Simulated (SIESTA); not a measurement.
## A series of single points on Hf$_{2}$S

System: Hf$_{2}$S (P6₃/mmc, 6 atoms in the cell).
Method: Kohn-Sham DFT of a periodic cell, PBEsol, PseudoDojo 0.4 standard, converted to PSML, no spin polarisation (SIESTA 5.4.2).

The 7 runs differ only in the geometry, by an even scaling of the cell at fixed fractional positions. The structure derives from a Materials Project entry.

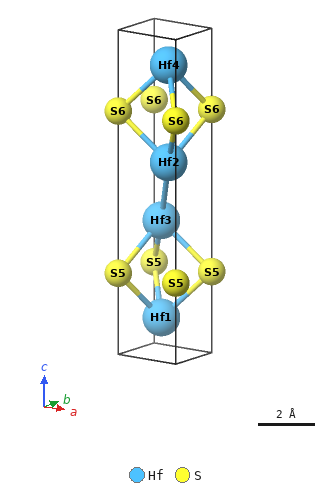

Figure 1. The structure of run 4 (ball-and-stick view of the cell of the calculation, seen slightly off an axis; atoms are numbered from 1 in the order of the input). An atom can appear more than once, as a periodic image.

**Input of run 4**
```
SystemName                      Hf2S
SystemLabel                     Hf2S
NumberOfSpecies                 2
NumberOfAtoms                   6
%block ChemicalSpeciesLabel
  1  72 Hf
  2  16 S
%endblock ChemicalSpeciesLabel

LatticeConstant                 1.0 Ang
%block LatticeVectors
     3.3742737662     0.0000000000     0.0000000000
    -1.6871368831     2.9222068008     0.0000000000
     0.0000000000     0.0000000000    11.7174070300
%endblock LatticeVectors
AtomicCoordinatesFormat         Fractional
%block AtomicCoordinatesAndAtomicSpecies
     0.3333333333     0.6666666667     0.1001883600  1  Hf
     0.6666666667     0.3333333333     0.6001883600  1  Hf
     0.3333333333     0.6666666667     0.3998116400  1  Hf
     0.6666666667     0.3333333333     0.8998116400  1  Hf
     0.0000000000     0.0000000000     0.2500000000  2  S
     0.0000000000     0.0000000000     0.7500000000  2  S
%endblock AtomicCoordinatesAndAtomicSpecies

%block kgrid.MonkhorstPack
    9   0   0  0.0
    0   9   0  0.0
    0   0   3  0.0
%endblock kgrid.MonkhorstPack
XC.Functional                   GGA
XC.Authors                      PBEsol
PAO.BasisSize                   DZP
PAO.EnergyShift                 0.003 Ry
Mesh.Cutoff                     800 Ry
OccupationFunction              FD
ElectronicTemperature           0.05 eV
MaxSCFIterations                120
SCF.MustConverge                false
SCF.Mixer.Method                Pulay
SCF.Mixer.Weight                0.25
SCF.Mixer.History               8
SCF.DM.Tolerance                5.0e-05
SCF.H.Tolerance                 1.0e-03 eV
WriteForces                     true
Charge.Mulliken                 end
Charge.Hirshfeld                end
Charge.Voronoi                  end
SaveRho                         true
SaveElectrostaticPotential      true
%block PAO.Basis
  Hf 5
  n=5 0 2
    3.241 0.000
  n=6 0 2
    8.114 0.000
  n=5 1 2
    3.929 0.000
  n=6 1 1
    8.114
  n=5 2 2
    7.842 0.000
%endblock PAO.Basis
```

Command:
```bash
siesta Hf2S.fdf > Hf2S.out 2>&1
```

Run 3 has the same physical settings and fractional positions; its lattice vectors (Å) are:
```
   3.351627    0.000000    0.000000
  -1.675813    2.902594    0.000000
   0.000000    0.000000   11.638764
```

**Results, with one run withheld**

| run | volume per atom (Å³) | free energy per atom, from the lowest run given (meV) | pressure (GPa) |
| --- | --- | --- | --- |
| 1 | 18.101 | 16.72 | 7.47 |
| 2 | 18.486 | 3.15 | 3.88 |
| 3 | 18.871 | ? | ? |
| 4 | 19.256 | 0.00 | −2.30 |
| 5 | 19.641 | 8.74 | −4.90 |
| 6 | 20.026 | 23.48 | −7.31 |
| 7 | 20.412 | 43.66 | −9.41 |

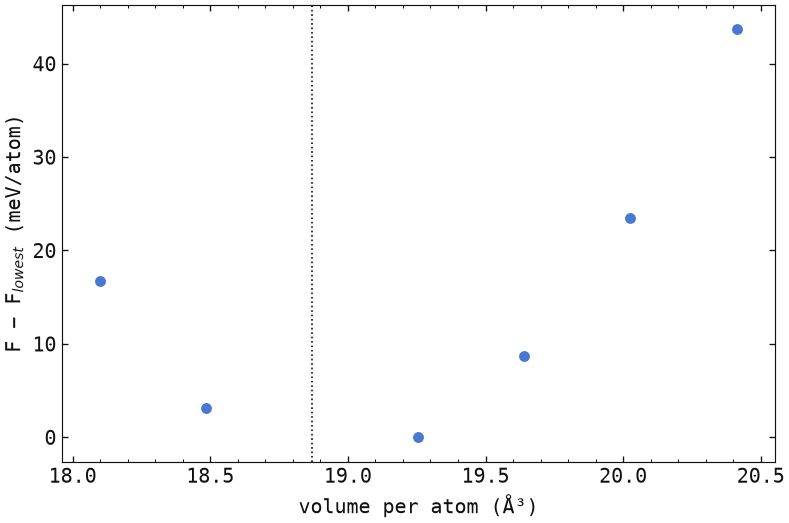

Figure 2. Free energy per atom of the runs given; the dotted line marks run 3.

What should run 3 give?

A cubic polynomial in V^(−2/3) (the Birch–Murnaghan form), fitted to the 6 runs given, misses them by at most 0.02 meV per atom. With x = V^(−2/3) − 0.13902 Å⁻², it reads F = 0.53493 − 3343.1 x + 9.9164e+05 x² + 1.0998e+06 x³ (meV per atom). At run 3 it gives −2.13 meV per atom, and the run itself gives −2.14. The slope of the fit gives a pressure −dF/dV of 0.61 GPa there, and the run prints 0.60 GPa. The fit has its minimum at 18.948 Å³ per atom, where V d²F/dV² gives 148 GPa. Cell shape and fractional positions are held, so this is the stiffness under even scaling; the relaxed bulk modulus wasn't computed.

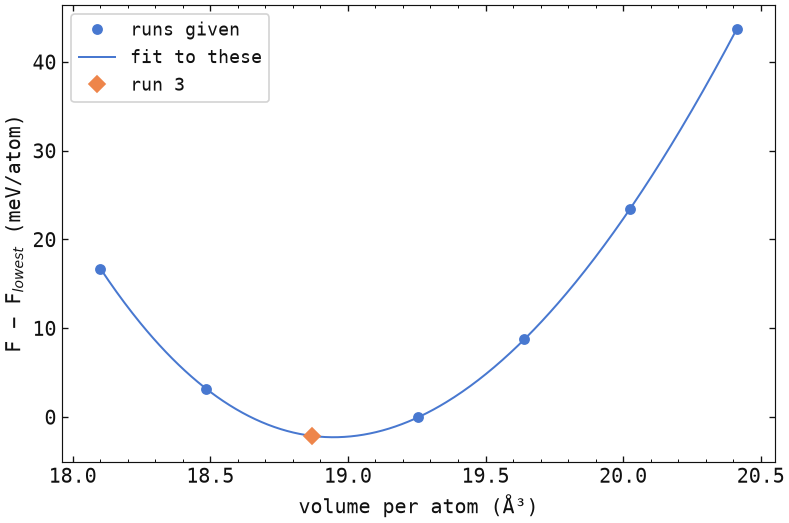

Figure 3. The fit and the withheld run.

**Some lines of the output (run 3)**
```
[...]
outcell: Cell volume (Ang**3)        :    113.2267
stepf: Fermi-Dirac step function
siesta: Etot    =     -6740.180743
siesta: FreeEng =     -6740.203205
        iscf     Eharris(eV)        E_KS(eV)     FreeEng(eV)     dDmax    Ef(eV) dHmax(eV)
siesta: E_KS(eV) =            -6741.6653
siesta: E_KS - E_eggbox =     -6741.6653
siesta: Etot    =     -6741.665296
siesta: FreeEng =     -6741.689778
siesta:         Fermi =      -4.317244
siesta: Cell volume =        113.226701 Ang**3
    Orbital volume contribution        =           7.305704 eV
```

Notes: Points of doubt noted for this run: mulliken charges of long orbitals. Spin–orbit coupling is left out, which matters for Hf. With a small basis of atomic orbitals these values can differ much from converged plane-wave results.

Run times: 7 timed runs behind this (PBEsol single point; inputs of 6 atoms) took 2.2 to 2.5 min of wall time each (median 2.3 min), on one thread of Arm Neoverse V2. The hosts were shared with other jobs.
